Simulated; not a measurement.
**Ti: one change and its effect**

System: Ti (2 atoms in the cell).
Method of the first run: Kohn-Sham DFT of a periodic cell, BLYP with D4, built-in PAW, no spin polarisation.

The structure derives from an entry of the Crystallography Open Database. Text and figures count atoms from 1; the logs count them from 0 in places.

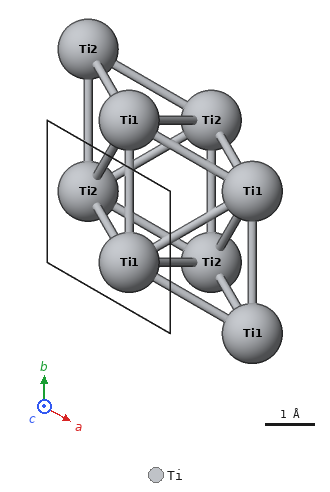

**Figure 1.** The starting structure (ball-and-stick view of the cell of the calculation, repeated 2 × 2 × 1, along the c axis; atoms are numbered from 1 in the order of the input). Near neighbours in the crystal (not all of them lie inside the picture): Ti has 12 Ti at 2.89 to 2.95 Å.

Input, the first run:
```yaml
crystal:
  lattice:
    - [2.95, 0.0, 0.0]
    - [-1.475, 2.5547749412, 0.0]
    - [0.0, 0.0, 4.68]
  atoms:
    - { symbol: Ti, position: [0.6666666667, 0.3333333333, 0.75] }
    - { symbol: Ti, position: [0.3333333333, 0.6666666667, 0.25] }
hamiltonian:
  xc: blyp
  pseudopotentials: { kind: paw }
  dispersion: d4
kpoints:
  mp_grid: { grid: [10, 10, 6] }
scf:
  occupations: { method: fermi_dirac, width: 0.05 }
output:
  forces: true
  stress: true
relax:
  f_tol: 0.01
  max_steps: 40
  cell: { stress_tol: 0.05 }
```

Launched with:
```bash
dft run input.yaml --threads 2 --pin off --max-ram 5632MiB --backend cpu --events-out ev --progress --plain --runs-dir out
```

Hardware: 2 threads of Intel Xeon @ 2.50GHz (Skylake/Cascade Lake), 189 GiB of memory available, shared host.

Output, shortened to warnings, some set-up lines, iterations and results (the first run):
```
Basis set: ecut = 420 eV, 687 PW (Γ), exchange–correlation on 40×40×64 points (8 copies of the dense FFT grid, shifted against one another)
Symmetry: 24 space group operations
k-points: 56 of 600
Initial density: superposition of atomic densities (neutral atoms: chi_scale 0, normalization atom), corrected by the library's trained network
[...]
SCF iter   1: F=—  HF=-5012.551364 eV  |F-HF|=—  |Δ(HF+E_count)|=         —  Δρ=1.27e-2  dr2=5.77e-2  ethr=1.77e-3  ⟨swp⟩=4.1  Hψ=3590  notcnv=0
SCF iter   2: F=—  HF=-5012.538561 eV  |F-HF|=—  |Δ(HF+E_count)|=   1.28e-2  Δρ=6.03e-3  dr2=1.37e-2  ethr=2.40e-4  ⟨swp⟩=2.1  Hψ=1541  notcnv=0
SCF iter   3: F=—  HF=-5012.536498 eV  |F-HF|=—  |Δ(HF+E_count)|=   2.06e-3  Δρ=7.33e-4  dr2=1.14e-4  ethr=5.72e-5  ⟨swp⟩=2.3  Hψ=1456  notcnv=0
SCF iter   4: F=—  HF=-5012.536657 eV  |F-HF|=—  |Δ(HF+E_count)|=   1.60e-4  Δρ=1.11e-4  dr2=1.62e-6  ethr=4.73e-7  ⟨swp⟩=2.4  Hψ=1530  notcnv=0
SCF iter   5: F=—  HF=-5012.536696 eV  |F-HF|=—  |Δ(HF+E_count)|=   3.90e-5  Δρ=1.91e-5  dr2=8.23e-8  ethr=6.74e-9  ⟨swp⟩=3.0  Hψ=1683  notcnv=0
[... 41 lines ...]
SCF iter   6: F=-5012.543650 eV  HF=-5012.543650 eV  |F-HF|=0.00e0  |Δ(HF+E_count)|=  3.64e-12  Δρ=4.72e-9  dr2=5.41e-15  ethr=1.00e-12  ⟨swp⟩=1.0  Hψ=896  notcnv=0
SCF iter   7: F=-5012.543650 eV  HF=-5012.543650 eV  |F-HF|=9.09e-13  |Δ(HF+E_count)|=  1.82e-12  Δρ=1.01e-9  dr2=1.66e-16  ethr=1.00e-12  ⟨swp⟩=1.0  Hψ=896  notcnv=0
SCF iter   8: F=-5012.543650 eV  HF=-5012.543650 eV  |F-HF|=9.09e-13  |Δ(HF+E_count)|=  9.09e-13  Δρ=1.35e-10  dr2=1.42e-18  ethr=1.00e-12  ⟨swp⟩=1.1  Hψ=2021  notcnv=0
SCF 6 converged in 8 iterations: F = -5012.543650 eV  dr2 = 1.42e-18
relax step   6: F+E_penalty+E_count = -5012.54364952 eV  Δ(F+E_penalty+E_count) = +1.017e-4 eV  max|allowed force component| = 3.146e-16 eV/Å  Δτ_max = 0.0000 Å  P = -0.003 …
basis re-selected at this cell: Δ(F+E_penalty+E_count) = +1.017e-4 eV, ΔP = -0.005 GPa vs the last step (what re-selecting the basis moved, of the pressure what is left beyond the Pulay correction that the steps carried, after the strain that the cell walked since its last selection, with what the …
SCF converged after 8 iterations
Free energy (F): -5012.543650 eV
Harris-Foulkes:  -5012.543650 eV  (|F-HF|=9.09e-13)
Internal energy: -5012.524297 eV  (E = F + TS)
E sigma→0 (E₀):  -5012.533973 eV
Entropy (-TS):   -0.019353 eV (-9.676 meV/atom)
Fermi energy:    13.957200 eV
--- Per-component energies (eV) ---
  E_band       = -299.867888
  E_kinetic    = 546.385849
  E_local      = -1623.198093  (includes V_loc(G=0)·N_el)
  E_nonlocal   = 17.009896
  E_hartree    = 670.224088
  E_xc         = -191.255467
  E_vxc        = -239.273573  (∫ρ·V_xc dr)
  E_paw        = -2112.340300  (= ΣΔE_a)
  E_vpaw       = -341.240355  (= ΣTr[D̂ρ^β])
  E_aug_tail   = 0.000213  (compensation charges beyond the density's cutoff)
  E_ewald      = -2318.625308
  E_disp       = -0.759043  (pairwise vdW)
  E_core_change = 0.033868  (= ΣΔE_core)
  E_smearing   = -0.019353  (= −TS)
  E_closure    = 0.000000  (closes the sum)
  Σ components = -5012.543650   (vs F -5012.543650, Δ=0.00e0)
--- Forces (eV/Å), atoms counted from 1 ---
  atom   1  Ti    -0.00000000    -0.00000000     0.00000000
  atom   2  Ti     0.00000000     0.00000000    -0.00000000
  max |Σ_I F_I| component: 3.70e-17 eV/Å
--- Stress (GPa, compression-positive) ---
       -0.000759      -0.000000       0.000000
        0.000000      -0.000759      -0.000000
        0.000000      -0.000000      -0.007377
  P = ⅓ Tr σ = -0.0030 GPa (-0.030 kbar)
--- Relaxed structure (5 steps of the walk, 4 accepted, 1 SCFs on fresh bases) ---
  F+E_penalty+E_count = -5012.54364952 eV   max|allowed force component| = 3.146e-16 eV/Å   (the final SCF, on the basis selected at the relaxed cell)
  cell:  # Å, volume = 34.4436 Å³
    - [2.9330620087154986, 0.0, 2.3099064912911445e-34]
    - [-1.4665310043577493, 2.5401062104226364, -8.460067881011344e-19]
    - [2.748397215042354e-34, -1.5497692984578155e-18, 4.623116633188928]
  atoms:
    - { symbol: Ti, position: [0.6666666666666667, 0.33333333333333337, 0.75] }
    - { symbol: Ti, position: [0.33333333333333337, 0.6666666666666667, 0.25] }
```

For the second run the input was changed thus:
```diff
-  dispersion: d4
+  dispersion: d3bj
```

What does this change do to the results?

The total energies belong to different models, so their difference says nothing on which is more stable or more accurate. The volume per atom goes from 17.22 to 15.62 Å³. The SCF takes 36 iterations over all geometry steps against 39.

Output, shortened to warnings, some set-up lines, iterations and results (the second run):
```
Basis set: ecut = 420 eV, 687 PW (Γ), exchange–correlation on 40×40×64 points (8 copies of the dense FFT grid, shifted against one another)
Symmetry: 24 space group operations
k-points: 56 of 600
Initial density: superposition of atomic densities (neutral atoms: chi_scale 0, normalization atom), corrected by the library's trained network
[...]
SCF iter   1: F=—  HF=-5014.611080 eV  |F-HF|=—  |Δ(HF+E_count)|=         —  Δρ=1.27e-2  dr2=5.77e-2  ethr=1.77e-3  ⟨swp⟩=4.1  Hψ=3590  notcnv=0
SCF iter   2: F=—  HF=-5014.598277 eV  |F-HF|=—  |Δ(HF+E_count)|=   1.28e-2  Δρ=6.03e-3  dr2=1.37e-2  ethr=2.40e-4  ⟨swp⟩=2.1  Hψ=1541  notcnv=0
SCF iter   3: F=—  HF=-5014.596214 eV  |F-HF|=—  |Δ(HF+E_count)|=   2.06e-3  Δρ=7.33e-4  dr2=1.14e-4  ethr=5.72e-5  ⟨swp⟩=2.3  Hψ=1456  notcnv=0
SCF iter   4: F=—  HF=-5014.596373 eV  |F-HF|=—  |Δ(HF+E_count)|=   1.60e-4  Δρ=1.11e-4  dr2=1.62e-6  ethr=4.73e-7  ⟨swp⟩=2.4  Hψ=1530  notcnv=0
SCF iter   5: F=—  HF=-5014.596412 eV  |F-HF|=—  |Δ(HF+E_count)|=   3.90e-5  Δρ=1.91e-5  dr2=8.23e-8  ethr=6.74e-9  ⟨swp⟩=3.0  Hψ=1683  notcnv=0
[... 38 lines ...]
SCF iter   4: F=—  HF=-5014.768219 eV  |F-HF|=—  |Δ(HF+E_count)|=  4.34e-10  Δρ=6.07e-7  dr2=4.63e-11  ethr=1.53e-11  ⟨swp⟩=2.3  Hψ=1547  notcnv=0
SCF iter   5: F=-5014.768219 eV  HF=-5014.768219 eV  |F-HF|=2.73e-12  |Δ(HF+E_count)|=  9.19e-11  Δρ=8.76e-8  dr2=1.65e-12  ethr=1.00e-12  ⟨swp⟩=2.0  Hψ=1035  notcnv=0
SCF iter   6: F=-5014.768219 eV  HF=-5014.768219 eV  |F-HF|=9.09e-13  |Δ(HF+E_count)|=  2.73e-12  Δρ=1.12e-8  dr2=1.68e-14  ethr=1.00e-12  ⟨swp⟩=3.0  Hψ=3342  notcnv=0
SCF 6 converged in 6 iterations: F = -5014.768219 eV  dr2 = 1.68e-14
relax step   6: F+E_penalty+E_count = -5014.76821855 eV  Δ(F+E_penalty+E_count) = +4.451e-4 eV  max|allowed force component| = 4.718e-16 eV/Å  Δτ_max = 0.0000 Å  P = +0.001 …
basis re-selected at this cell: Δ(F+E_penalty+E_count) = +4.451e-4 eV, ΔP = -0.004 GPa vs the last step (what re-selecting the basis moved, of the pressure what is left beyond the Pulay correction that the steps carried, after the strain that the cell walked since its last selection, with what the …
SCF converged after 6 iterations
Free energy (F): -5014.768219 eV
Harris-Foulkes:  -5014.768219 eV  (|F-HF|=9.09e-13)
Internal energy: -5014.751593 eV  (E = F + TS)
E sigma→0 (E₀):  -5014.759906 eV
Entropy (-TS):   -0.016626 eV (-8.313 meV/atom)
Fermi energy:    15.583309 eV
--- Per-component energies (eV) ---
  E_band       = -258.949768
  E_kinetic    = 551.921852
  E_local      = -1515.122080  (includes V_loc(G=0)·N_el)
  E_nonlocal   = 17.624477
  E_hartree    = 635.470657
  E_xc         = -192.885902
  E_vxc        = -241.476634  (∫ρ·V_xc dr)
  E_paw        = -2113.343047  (= ΣΔE_a)
  E_vpaw       = -342.838944  (= ΣTr[D̂ρ^β])
  E_aug_tail   = 0.000250  (compensation charges beyond the density's cutoff)
  E_ewald      = -2395.269958
  E_disp       = -3.181709  (pairwise vdW)
  E_core_change = 0.033868  (= ΣΔE_core)
  E_smearing   = -0.016626  (= −TS)
  E_closure    = 0.000000  (closes the sum)
  Σ components = -5014.768219   (vs F -5014.768219, Δ=0.00e0)
--- Forces (eV/Å), atoms counted from 1 ---
  atom   1  Ti     0.00000000     0.00000000    -0.00000000
  atom   2  Ti    -0.00000000    -0.00000000     0.00000000
  max |Σ_I F_I| component: 1.85e-17 eV/Å
--- Stress (GPa, compression-positive) ---
        0.011834      -0.000000       0.000000
       -0.000000       0.011834      -0.000000
        0.000000       0.000000      -0.019492
  P = ⅓ Tr σ = 0.0014 GPa (0.014 kbar)
--- Relaxed structure (5 steps of the walk, 5 accepted, 1 SCFs on fresh bases) ---
  F+E_penalty+E_count = -5014.76821855 eV   max|allowed force component| = 4.718e-16 eV/Å   (the final SCF, on the basis selected at the relaxed cell)
  cell:  # Å, volume = 31.2456 Å³
    - [2.835131226779731, -2.3099064912911447e-33, -2.8873831141139306e-35]
    - [-1.4175656133898655, 2.4552956654537876, -3.7738993904728585e-18]
    - [-4.5806620250705886e-35, -6.913270074287313e-18, 4.488617288130641]
  atoms:
    - { symbol: Ti, position: [0.6666666666666666, 0.3333333333333333, 0.7499999999999999] }
[...]
```

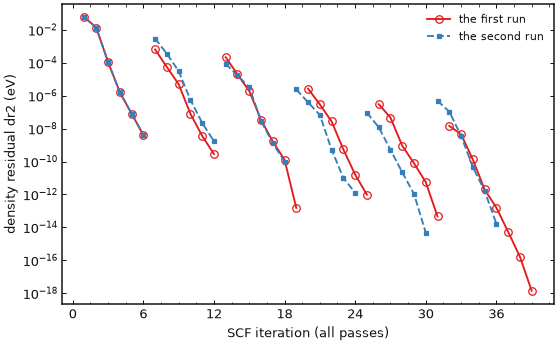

**Figure 2.** Convergence of the two runs: density residual dr2 against the SCF iteration. A break in a curve parts two SCF passes. The first run takes 39 iterations in all, and the second run takes 36.

The two runs side by side:

| quantity | the first run | the second run |
| --- | --- | --- |
| outcome | converged | converged |
| free energy per atom (eV) | −2506.2718 | −2507.3841 |
| energy per atom, smearing taken to zero (eV) | −2506.2670 | −2507.3800 |
| pressure (GPa) | 0.00 | 0.00 |
| volume per atom (Å³) | 17.22 | 15.62 |
| largest force (eV/Å) | 0.000 | 0.000 |
| SCF iterations | 39 | 36 |
| irreducible k-points | 56 | 56 |
| wall time (shared host) | 27 s | 22 s |

For both runs: Points of doubt noted for this run: forces on files of another functional.
